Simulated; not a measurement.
## Geometry relaxation of TaN

- system: TaN (Cmcm, 4 atoms in the cell)
- method: DFT PBE, scalar-relativistic, plane waves, PAW

The structure derives from an entry of the Crystallography Open Database. The run did not end well. It belongs to a series of runs on one base structure; here: uniaxial strain along a, b, c and atoms relaxed: +2.0 %. Figures and captions count atoms from 1; the log counts them from 0 in places.

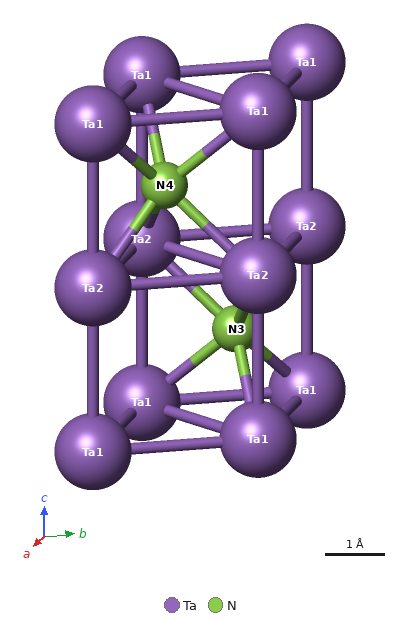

*The starting structure (ball-and-stick view of the cell of the calculation, seen slightly off an axis; atoms are numbered from 1 in the order of the input).*

Near neighbours in the crystal (not all of them lie inside the picture): Ta has 6 N at 2.23 to 2.25 Å and 8 Ta at 2.92 to 2.98 Å; N has 6 Ta at 2.23 to 2.25 Å.

## Outcome

| quantity | value |
| --- | --- |
| outcome | stopped at the time limit |
| space group (tolerance 0.01 Å) | Cmcm (63) |
| final cell | a = 2.975 Å, b = 2.911 Å, c = 5.900 Å, α = 90.00°, β = 90.00°, γ = 120.62° |
| hardware | 1 thread of Arm Neoverse V1, 24 GiB of memory available, shared host |
| wall time | 9.2 min |
| peak memory | 1.5 GiB |

The run was cut off by its time limit, so the output is incomplete.

## The input
```yaml
crystal:
  lattice:
    - [2.9754433166, 0.0, 0.0]
    - [-1.4877216583, 2.5136524041, 0.0]
    - [0.0, 0.0, 5.8852712847]
  atoms:
    - { symbol: Ta, position: [0.0, 0.0, 0.0] }
    - { symbol: Ta, position: [0.0, 0.0, 0.5] }
    - { symbol: "N", position: [0.3333333333, 0.6666666667, 0.25] }
    - { symbol: "N", position: [0.6666666667, 0.3333333333, 0.75] }
basis:
  ecutwfc: 420
kpoints:
  mp_grid: { grid: [24, 24, 10] }
hamiltonian:
  xc: pbe
scf:
  occupations: { method: gaussian, width: 0.1 }
output:
  forces: true
  stress: true
  eigenvalues: true
relax:
  adjacent_minimum: "off"
  f_tol: 0.008
  max_steps: 40
  cell: { stress_tol: 0.015, fix: [a, angles] }
```

Launched with:
```bash
dft run input.yaml --threads 1 --pin off --max-ram 2560MiB --backend cpu --events-out ev --progress --plain --runs-dir out
```

## The program's output
```
Warning: crystal.symmetry: narrowed to the stabiliser of the fixed cell quantities (relax.cell.fix) — unitary ops 8 → 4. The narrowing is safe, since a smaller group never makes results wrong: the run goes on under it, on as many k-points as the starting group would need, or more. Excluded: 4 operations that would move a fixed cell quantity at a test strain (relax.cell.fix fixes a, alpha, beta, gamma). The cell can leave their symmetry as it relaxes.
Engine: dft, aarch64-unknown-linux-gnu
Pseudopotentials: kind: paw
Pseudopotential: Ta, paw, valence charge 13, recommended cutoff 420 eV (normal), Ta.paw
Pseudopotential: N, paw, valence charge 5, recommended cutoff 420 eV (normal), N.paw
Functional definition: PBE
  parameter kappa = 0.804
  parameter beta = 0.06672455060314922
  exchange = pbe_x(kappa = kappa, mu = beta*pi^2/3)
  correlation = pbe_c(beta = beta)
Crystal: 4 atoms, lattice volume = 44.017 Å³
Basis set: ecut = 420 eV, 847 PW (Γ), exchange–correlation on 40×40×80 points (8 copies of the dense FFT grid, shifted against one another)
Bands: 22, of which v1, the nominal top of the filled ones, is band 18 counted from 1 (17 counted from 0)
Symmetry: 4 space group operations
k-points: 1740 of 5760
Non-local potential: Ta, projectors of the file, l = 0: 3, l = 1: 2, l = 2: 2, l = 3: 1
Non-local potential: N, projectors of the file, l = 0: 2, l = 1: 2, l = 2: 1
PAW form: soft (Blöchl's): semilocal exchange-correlation on the pseudo side does not see the compensation charge
PAW one-centre angular grid: Ta, 590 points (default); XC on 64 Gauss nodes
PAW one-centre angular grid: N, 110 points (default); XC on 64 Gauss nodes
Initial density: superposition of atomic densities (neutral atoms: chi_scale 0, normalization atom), corrected by the library's trained network
Initial wavefunctions: pseudopotential atomic-orbital guess
Functional: x = pbe(κ = 0.804, μ = 0.2195149727645171), c = pbe(β = 0.06672455060314922)
SCF iter   1: F=—  HF=-20636.176920 eV  |F-HF|=—  |Δ(HF+E_count)|=         —  Δρ=6.96e-3  dr2=1.34e-2  ethr=1.77e-3  ⟨swp⟩=5.1  Hψ=170552  notcnv=0
preconditioner: auto → Kerker (q_TF=auto, 2.638 Å⁻¹)  [metal: Δε(μ)=0.005 eV  Ē_g=9.335 eV  σ=0.100 eV  W_gap=0.03  n_scr=10 (ndim 8)  ℏωp=25.0 eV  f_vac=0.000  D(μ)=0.92/eV (n_scr^D=2)]
SCF iter   2: F=—  HF=-20636.175085 eV  |F-HF|=—  |Δ(HF+E_count)|=   1.84e-3  Δρ=4.07e-3  dr2=5.31e-3  ethr=3.71e-5  ⟨swp⟩=1.0  Hψ=52239  notcnv=0
SCF iter   3: F=—  HF=-20636.174023 eV  |F-HF|=—  |Δ(HF+E_count)|=   1.06e-3  Δρ=9.30e-4  dr2=3.49e-4  ethr=1.47e-5  ⟨swp⟩=2.3  Hψ=58631  notcnv=0
SCF iter   4: F=—  HF=-20636.173944 eV  |F-HF|=—  |Δ(HF+E_count)|=   7.95e-5  Δρ=3.28e-4  dr2=3.38e-5  ethr=9.68e-7  ⟨swp⟩=2.0  Hψ=54621  notcnv=0
SCF iter   5: F=—  HF=-20636.173930 eV  |F-HF|=—  |Δ(HF+E_count)|=   1.38e-5  Δρ=5.90e-5  dr2=1.11e-6  ethr=9.40e-8  ⟨swp⟩=2.0  Hψ=57219  notcnv=0
SCF iter   6: F=-20636.173930 eV  HF=-20636.173930 eV  |F-HF|=6.77e-8  |Δ(HF+E_count)|=   4.81e-7  Δρ=1.64e-5  dr2=8.80e-8  ethr=2.78e-10  ⟨swp⟩=3.3  Hψ=160117  notcnv=0
the search or the solves at the SCF's close seem to have found levels that the self-consistency loop had missed (the run counts 2). By its estimate they hold under 1e-12 electrons; where the run keeps them, the occupations were computed again with them
SCF 1 converged in 6 iterations: F = -20636.173930 eV  dr2 = 8.80e-8
  greatest PAW one-centre occupation: 0.999 electrons in one spin orbital (limit 2), on the Ta atom at site 1 (counted from 0), in its partial waves of l = 0
relax step   1: F+E_penalty+E_count = -20636.17393048 eV  Δ(F+E_penalty+E_count) = +0.000e0 eV  max|allowed force component| = 1.490e-1 eV/Å  Δτ_max = 0.0000 Å  P = -2.626 GPa  Ω = 44.017 Å³  fix = [a, alpha, beta, gamma]  reactions: a -8.494 GPa; gamma +0.422 GPa/rad  (6 SCF iters, dr2 threshold 1.00e-7 eV, accepted)
Crystal: 4 atoms, lattice volume = 43.885 Å³
Basis set: ecut = 420 eV, 843 PW (Γ), exchange–correlation on 40×40×80 points (8 copies of the dense FFT grid, shifted against one another)
Initial density: handed on by an earlier stage of this run
Initial wavefunctions: those handed on with the density
iter 1 solved again at ethr=9.26e-6 eV; its pass at ethr=3.10e-3 eV (dr2=3.34e-3 eV) is discarded
SCF iter   1: F=—  HF=-20636.170773 eV  |F-HF|=—  |Δ(HF+E_count)|=         —  Δρ=2.99e-3  dr2=3.35e-3  ethr=9.26e-6  ⟨swp⟩=1.6  Hψ=251392  notcnv=0  defer=1
preconditioner: auto → Kerker (q_TF=auto, 2.640 Å⁻¹)  [metal: Δε(μ)=0.005 eV  Ē_g=9.313 eV  σ=0.100 eV  W_gap=0.03  n_scr=10 (ndim 8)  ℏωp=25.1 eV  f_vac=0.000  D(μ)=0.79/eV (n_scr^D=2)]
SCF iter   2: F=—  HF=-20636.170076 eV  |F-HF|=—  |Δ(HF+E_count)|=   6.97e-4  Δρ=1.75e-3  dr2=1.27e-3  ethr=9.26e-6  ⟨swp⟩=1.0  Hψ=38300  notcnv=0
SCF iter   3: F=—  HF=-20636.169643 eV  |F-HF|=—  |Δ(HF+E_count)|=   4.33e-4  Δρ=2.08e-4  dr2=1.66e-5  ethr=3.52e-6  ⟨swp⟩=2.9  Hψ=67896  notcnv=0
SCF iter   4: F=—  HF=-20636.169608 eV  |F-HF|=—  |Δ(HF+E_count)|=   3.48e-5  Δρ=9.81e-5  dr2=3.52e-6  ethr=4.61e-8  ⟨swp⟩=2.0  Hψ=55229  notcnv=0
SCF iter   5: F=-20636.169607 eV  HF=-20636.169607 eV  |F-HF|=9.47e-9  |Δ(HF+E_count)|=   6.76e-7  Δρ=1.93e-5  dr2=1.08e-7  ethr=1.11e-9  ⟨swp⟩=3.5  Hψ=160569  notcnv=0
the search or the solves at the SCF's close seem to have found levels that the self-consistency loop had missed (the run counts 1). By its estimate they hold under 1e-12 electrons; where the run keeps them, the occupations were computed again with them
SCF 2 converged in 5 iterations: F = -20636.169607 eV  dr2 = 1.08e-7
relax step   2: F+E_penalty+E_count = -20636.16960716 eV  Δ(F+E_penalty+E_count) = +4.323e-3 eV  max|allowed force component| = 7.662e-3 eV/Å  Δτ_max = 0.0170 Å  P = -2.128 GPa  Ω = 43.885 Å³  energy of the carried Pulay correction = +3.653e-4 eV  fix = [a, alpha, beta, gamma]  (5 SCF iters, dr2 threshold 4.00e-7 eV, rejected (line search))
Crystal: 4 atoms, lattice volume = 44.034 Å³
iter 1 solved again at ethr=4.90e-6 eV; its pass at ethr=3.10e-3 eV (dr2=1.76e-3 eV) is discarded
SCF iter   1: F=—  HF=-20636.177646 eV  |F-HF|=—  |Δ(HF+E_count)|=         —  Δρ=2.06e-3  dr2=1.73e-3  ethr=4.90e-6  ⟨swp⟩=1.8  Hψ=250854  notcnv=0
preconditioner: auto → Kerker (q_TF=auto, 2.638 Å⁻¹)  [metal: Δε(μ)=0.002 eV  Ē_g=9.312 eV  σ=0.100 eV  W_gap=0.01  n_scr=10 (ndim 8)  ℏωp=25.0 eV  f_vac=0.000  D(μ)=0.88/eV (n_scr^D=2)]
SCF iter   2: F=—  HF=-20636.177238 eV  |F-HF|=—  |Δ(HF+E_count)|=   4.08e-4  Δρ=1.19e-3  dr2=6.48e-4  ethr=4.80e-6  ⟨swp⟩=1.0  Hψ=38346  notcnv=0
SCF iter   3: F=—  HF=-20636.176991 eV  |F-HF|=—  |Δ(HF+E_count)|=   2.47e-4  Δρ=1.91e-4  dr2=1.30e-5  ethr=1.80e-6  ⟨swp⟩=2.7  Hψ=64266  notcnv=0
SCF iter   4: F=—  HF=-20636.176971 eV  |F-HF|=—  |Δ(HF+E_count)|=   1.98e-5  Δρ=7.81e-5  dr2=2.23e-6  ethr=3.61e-8  ⟨swp⟩=2.0  Hψ=55718  notcnv=0
SCF iter   5: F=—  HF=-20636.176970 eV  |F-HF|=—  |Δ(HF+E_count)|=   7.77e-7  Δρ=1.25e-5  dr2=4.73e-8  ethr=6.19e-9  ⟨swp⟩=2.3  Hψ=54881  notcnv=0
SCF iter   6: F=—  HF=-20636.176970 eV  |F-HF|=—  |Δ(HF+E_count)|=   1.01e-8  Δρ=2.69e-6  dr2=2.71e-9  ethr=1.31e-10  ⟨swp⟩=2.2  Hψ=58888  notcnv=0
SCF iter   7: F=—  HF=-20636.176970 eV  |F-HF|=—  |Δ(HF+E_count)|=  5.24e-10  Δρ=4.93e-7  dr2=9.49e-11  ethr=7.53e-12  ⟨swp⟩=2.4  Hψ=55903  notcnv=0
SCF iter   8: F=-20636.176970 eV  HF=-20636.176970 eV  |F-HF|=1.09e-11  |Δ(HF+E_count)|=  5.09e-11  Δρ=9.54e-8  dr2=3.32e-12  ethr=1.00e-12  ⟨swp⟩=5.0  Hψ=180820  notcnv=0
the search or the solves at the SCF's close seem to have found levels that the self-consistency loop had missed (the run counts 1). By its estimate they hold under 1e-12 electrons; where the run keeps them, the occupations were computed again with them
SCF 3 converged in 8 iterations: F = -20636.176970 eV  dr2 = 3.32e-12
relax step   3: F+E_penalty+E_count = -20636.17697029 eV  Δ(F+E_penalty+E_count) = -3.040e-3 eV  max|allowed force component| = 9.491e-3 eV/Å  Δτ_max = 0.0133 Å  P = -2.957 GPa  Ω = 44.034 Å³  energy of the carried Pulay correction = -4.583e-5 eV  fix = [a, alpha, beta, gamma]  reactions: a -7.873 GPa; gamma +0.422 GPa/rad  (8 SCF iters, accepted)
Crystal: 4 atoms, lattice volume = 43.964 Å³
iter 1 solved again at ethr=9.08e-8 eV; its pass at ethr=3.10e-3 eV (dr2=3.27e-5 eV) is discarded
SCF iter   1: F=—  HF=-20636.177283 eV  |F-HF|=—  |Δ(HF+E_count)|=         —  Δρ=2.81e-4  dr2=3.19e-5  ethr=9.08e-8  ⟨swp⟩=2.0  Hψ=237522  notcnv=0
preconditioner: auto → Kerker (q_TF=auto, 2.639 Å⁻¹)  [metal: Δε(μ)=0.002 eV  Ē_g=9.324 eV  σ=0.100 eV  W_gap=0.01  n_scr=10 (ndim 8)  ℏωp=25.0 eV  f_vac=0.000  D(μ)=0.87/eV (n_scr^D=2)]
SCF iter   2: F=—  HF=-20636.177260 eV  |F-HF|=—  |Δ(HF+E_count)|=   2.27e-5  Δρ=1.19e-4  dr2=6.02e-6  ethr=8.87e-8  ⟨swp⟩=2.0  Hψ=51977  notcnv=0
SCF iter   3: F=—  HF=-20636.177258 eV  |F-HF|=—  |Δ(HF+E_count)|=   1.56e-6  Δρ=5.31e-5  dr2=1.35e-6  ethr=1.67e-8  ⟨swp⟩=2.2  Hψ=52490  notcnv=0
SCF iter   4: F=-20636.177258 eV  HF=-20636.177258 eV  |F-HF|=5.24e-9  |Δ(HF+E_count)|=   4.03e-7  Δρ=9.90e-6  dr2=3.19e-8  ethr=1.11e-9  ⟨swp⟩=5.7  Hψ=154611  notcnv=0
SCF 4 converged in 4 iterations: F = -20636.177258 eV  dr2 = 3.19e-8
relax step   4: F+E_penalty+E_count = -20636.17725794 eV  Δ(F+E_penalty+E_count) = -2.877e-4 eV  max|allowed force component| = 5.916e-4 eV/Å  Δτ_max = 0.0008 Å  P = -2.436 GPa  Ω = 43.964 Å³  energy of the carried Pulay correction = +1.470e-4 eV  fix = [a, alpha, beta, gamma]  reactions: a -7.550 GPa; gamma +0.349 GPa/rad  (4 SCF iters, dr2 threshold 4.00e-7 eV, accepted)
Crystal: 4 atoms, lattice volume = 43.977 Å³
iter 1 solved again at ethr=3.10e-9 eV; its pass at ethr=3.10e-3 eV (dr2=1.12e-6 eV) is discarded
SCF iter   1: F=—  HF=-20636.177243 eV  |F-HF|=—  |Δ(HF+E_count)|=         —  Δρ=5.47e-5  dr2=1.08e-6  ethr=3.10e-9  ⟨swp⟩=2.0  Hψ=237530  notcnv=0
preconditioner: auto → Kerker (q_TF=auto, 2.639 Å⁻¹)  [metal: Δε(μ)=0.003 eV  Ē_g=9.320 eV  σ=0.100 eV  W_gap=0.02  n_scr=10 (ndim 8)  ℏωp=25.0 eV  f_vac=0.000  D(μ)=0.87/eV (n_scr^D=2)]
SCF iter   2: F=—  HF=-20636.177227 eV  |F-HF|=—  |Δ(HF+E_count)|=   1.64e-5  Δρ=2.13e-5  dr2=1.47e-7  ethr=3.01e-9  ⟨swp⟩=2.0  Hψ=52534  notcnv=0
SCF iter   3: F=-20636.177227 eV  HF=-20636.177227 eV  |F-HF|=1.69e-8  |Δ(HF+E_count)|=   3.39e-8  Δρ=9.11e-6  dr2=3.14e-8  ethr=1.55e-10  ⟨swp⟩=4.0  Hψ=125426  notcnv=0
SCF 5 converged in 3 iterations: F = -20636.177227 eV  dr2 = 3.14e-8
relax step   5: F+E_penalty+E_count = -20636.17722652 eV  Δ(F+E_penalty+E_count) = +3.143e-5 eV  max|allowed force component| = 5.680e-5 eV/Å  Δτ_max = 0.0001 Å  P = -2.537 GPa  Ω = 43.977 Å³  energy of the carried Pulay correction = +1.100e-4 eV  fix = [a, alpha, beta, gamma]  reactions: a -7.614 GPa; gamma +0.369 GPa/rad  (3 SCF iters, dr2 threshold 5.58e-8 eV, accepted)
Initial wavefunctions: pseudopotential atomic-orbital guess (no wavefunctions were taken with the density)
iter 1 solved again at ethr=1.73e-8 eV; its pass at ethr=3.10e-3 eV (dr2=6.23e-6 eV) is discarded
SCF iter   1: F=—  HF=-20636.177123 eV  |F-HF|=—  |Δ(HF+E_count)|=         —  Δρ=7.62e-5  dr2=9.91e-8  ethr=1.73e-8  ⟨swp⟩=3.8  Hψ=291637  notcnv=0
preconditioner: auto → Kerker (q_TF=auto, 2.639 Å⁻¹)  [metal: Δε(μ)=0.003 eV  Ē_g=9.321 eV  σ=0.100 eV  W_gap=0.02  n_scr=10 (ndim 8)  ℏωp=25.0 eV  f_vac=0.000  D(μ)=0.87/eV (n_scr^D=2)]
SCF iter   2: F=—  HF=-20636.177112 eV  |F-HF|=—  |Δ(HF+E_count)|=   1.12e-5  Δρ=3.89e-5  dr2=2.88e-8  ethr=2.75e-10  ⟨swp⟩=2.3  Hψ=57448  notcnv=0
SCF iter   3: F=—  HF=-20636.177114 eV  |F-HF|=—  |Δ(HF+E_count)|=   1.77e-6  Δρ=1.59e-6  dr2=1.11e-9  ethr=7.99e-11  ⟨swp⟩=2.3  Hψ=54422  notcnv=0
SCF iter   4: F=—  HF=-20636.177114 eV  |F-HF|=—  |Δ(HF+E_count)|=  9.20e-10  Δρ=9.93e-7  dr2=1.27e-10  ethr=3.09e-12  ⟨swp⟩=2.0  Hψ=52961  notcnv=0
SCF iter   5: F=—  HF=-20636.177114 eV  |F-HF|=—  |Δ(HF+E_count)|=  8.26e-10  Δρ=1.68e-7  dr2=9.22e-12  ethr=1.00e-12  ⟨swp⟩=1.0  Hψ=38280  notcnv=0
```

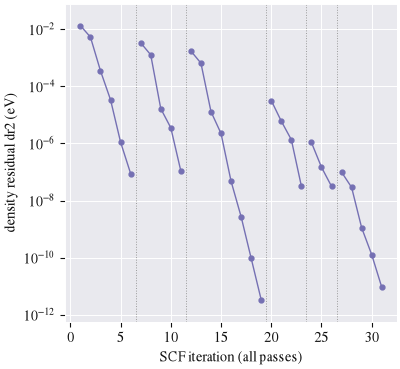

*Convergence of the self-consistent field: density residual dr2 against the SCF iteration. Dotted lines part the SCF passes that the log prints in full.*

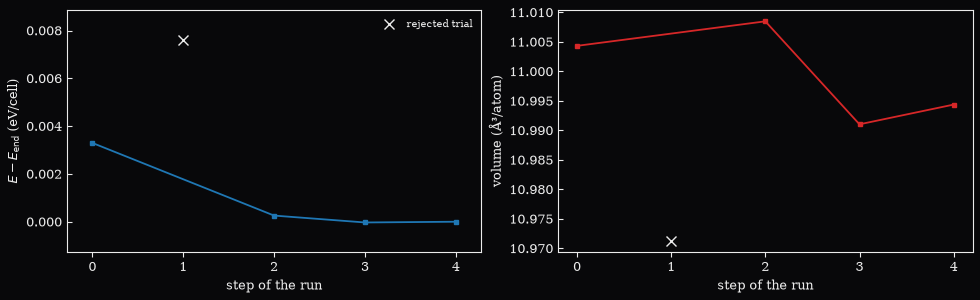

*Progress of the relaxation, step by step (the first geometry is step 0 here and step 1 in the log).*

The run was cut off at its time limit before it had confirmed the relaxation, so the last structure need not be the relaxed one. The energy falls by 3.3 meV per cell of the calculation in 4 geometry steps. Largest force component: 0.15 eV/Å at the start, under 0.0001 eV/Å at the end. The pressure goes from −2.63 to −2.54 GPa. The line search rejected the trial step at point 1 (counted from 0) and went back. The largest moves relative to the cell, 0.014 Å, are those of N3 and N4. Ta stays in place.  (Atoms are counted from 1 in the order of the input.)

## Trajectory as extended XYZ (Å, eV, eV/Å), 5 frames, from step=1 to step=5
```
4
Lattice="2.9754 0.0000 0.0000 -1.4877 2.5137 0.0000 0.0000 0.0000 5.8853" Properties=species:S:1:pos:R:3:forces:R:3 step=1 energy=-20636.17393 pressure_GPa=-2.63
Ta    0.0000    0.0000    0.0000    0.0000   0.0000   0.0000
Ta    0.0000    0.0000    2.9426    0.0000   0.0000   0.0000
N     0.0000    1.6758    1.4713    0.0000   0.1490   0.0000
N     1.4877    0.8379    4.4140    0.0000  -0.1490   0.0000
4
Lattice="2.9754 0.0101 0.0000 -1.4792 2.4800 0.0000 0.0000 0.0000 5.9353" Properties=species:S:1:pos:R:3:forces:R:3 step=2 energy=-20636.16961 pressure_GPa=-2.13 accepted=F
Ta    0.0000    0.0000    0.0000    0.0000   0.0000   0.0000
Ta    0.0000    0.0000    2.9676    0.0000   0.0000   0.0000
N     0.0097    1.6730    1.4838   -0.0048   0.0077   0.0000
N     1.4865    0.8171    4.4514    0.0048  -0.0077   0.0000
4
Lattice="2.9754 0.0024 0.0000 -1.4857 2.5055 0.0000 0.0000 0.0000 5.9038" Properties=species:S:1:pos:R:3:forces:R:3 step=3 energy=-20636.17697 pressure_GPa=-2.96
Ta    0.0000    0.0000    0.0000    0.0000   0.0000   0.0000
Ta    0.0000    0.0000    2.9519    0.0000   0.0000   0.0000
N     0.0031    1.6843    1.4759   -0.0095  -0.0003   0.0000
N     1.4867    0.8236    4.4278    0.0095   0.0003   0.0000
4
Lattice="2.9754 0.0031 0.0000 -1.4851 2.5031 0.0000 0.0000 0.0000 5.8992" Properties=species:S:1:pos:R:3:forces:R:3 step=4 energy=-20636.17726 pressure_GPa=-2.44
Ta    0.0000    0.0000    0.0000    0.0000   0.0000   0.0000
Ta    0.0000    0.0000    2.9496    0.0000   0.0000   0.0000
N     0.0029    1.6834    1.4748    0.0006  -0.0001   0.0000
N     1.4875    0.8228    4.4244   -0.0006   0.0001   0.0000
4
Lattice="2.9754 0.0030 0.0000 -1.4852 2.5035 0.0000 0.0000 0.0000 5.9002" Properties=species:S:1:pos:R:3:forces:R:3 step=5 energy=-20636.17723 pressure_GPa=-2.54
Ta    0.0000    0.0000    0.0000    0.0000   0.0000   0.0000
Ta    0.0000    0.0000    2.9501    0.0000   0.0000   0.0000
N     0.0028    1.6835    1.4751    0.0001   0.0000   0.0000
N     1.4875    0.8230    4.4252   -0.0001   0.0000   0.0000
```
